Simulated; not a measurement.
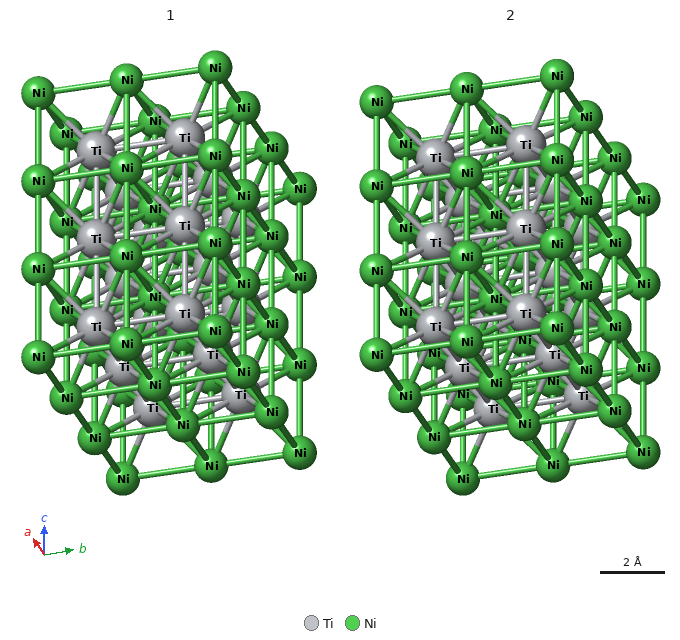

Two geometries of crystalline TiNi (set up in Pm-3m): one is the relaxed structure, the other was perturbed away from it. A ball-and-stick model of the cell of the calculation, repeated 3 × 2 × 3 with one cell outlined, seen from a free direction.

The calculation used DFT r2SCAN, scalar-relativistic, plane waves, PAW. (plane-wave cutoff 500 eV; k-point mesh 18 × 18 × 18; occupations gaussian; smearing width 0.1 eV; no spin polarisation)

Which one is perturbed?

Structure 1 is the perturbed one. Uniaxial strain along c, +4.5 %, is applied. The a and b axes and the atoms are relaxed. Energy change: +3.7 meV per atom. Pressure: −0.1 GPa before, −0.9 GPa after. The principal stresses (compression positive) are −2.7 GPa along c and none across it. The drawn cell changes as follows: a = b 2.989 → 2.929 Å (−2.0 %), c 2.989 → 3.123 Å (+4.5 %); the volume changes by +0.4 %. No atom moves by more than 0.005 Å relative to the cell. Some distances before and after: Ti–Ti 2.989 → 2.929 to 3.123 Å, Ni–Ni 2.989 → 2.929 to 3.123 Å, Ni–Ti 2.588 → 2.594 Å. The space group (tolerance 0.01 Å) goes from Pm-3m (No. 221) to P4/mmm (No. 123).

Limits of the set-up: an element that often carries a moment was run without spin polarisation.

Wall times with 2 atoms in the input, where recorded: r2SCAN single point, 14 s; r2SCAN cell relaxation, 3.3 min. They ran on one thread of Arm Neoverse V2. Launch command: `dft run input.yaml --threads 1 --pin off --max-ram 2560MiB --backend cpu --events-out ev --progress --plain --runs-dir out`. This isn't a like-for-like benchmark. The hosts were shared with other jobs. The program was a development build.
